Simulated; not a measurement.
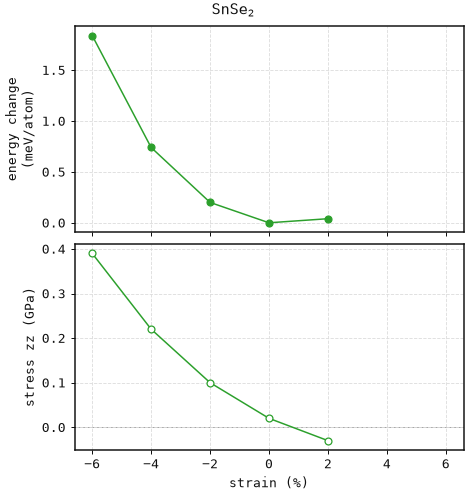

The figure shows the energy change and stress zz against strain for SnSe₂, space group P-3m1 (No. 164).

Cell as given: a = 3.872 Å, b = 3.872 Å, c = 6.971 Å, α = 90.00°, β = 90.00°, γ = 120.00°; 3 atoms.

Computed with an electronic-structure code: energy, stress and cell of a relaxed crystal along a series of strains, atoms and what the cell freedom names relaxed within the symmetry; stress is positive in compression; plane waves with PAW datasets, Γ-centred k mesh; energies extrapolated to zero smearing. Level: PBE, no spin polarisation.

```tsv
setting	value
wave cutoff	420 eV
k mesh	12×12×4
occupations	Gaussian
smearing width	0.02 eV
strain kind	stretch along c with a and b held
cell freedom	cell held, only c stretched
```

The points at strain 4 % and 6 % are left out of the plot. What values does the calculation give there?

```json
{"strain (%)": "4", "energy change (meV/atom)": "0.21", "stress zz (GPa)": "-0.06"}
{"strain (%)": "6", "energy change (meV/atom)": "0.46", "stress zz (GPa)": "-0.07"}
```

Keep in mind: a crossing between the sampled k points may be missed; weakly bound, no dispersion correction.

Wall time of the runs with 3 atoms in the input: PBE single point, 7.6 s on one thread of Intel Xeon Platinum 8375C (Ice Lake); PBE relaxation (6 runs), 24 to 30 s each on one thread of Intel Xeon Platinum 8488C (Sapphire Rapids). This isn't a like-for-like benchmark. The hosts were shared with other jobs. The program was a development build.
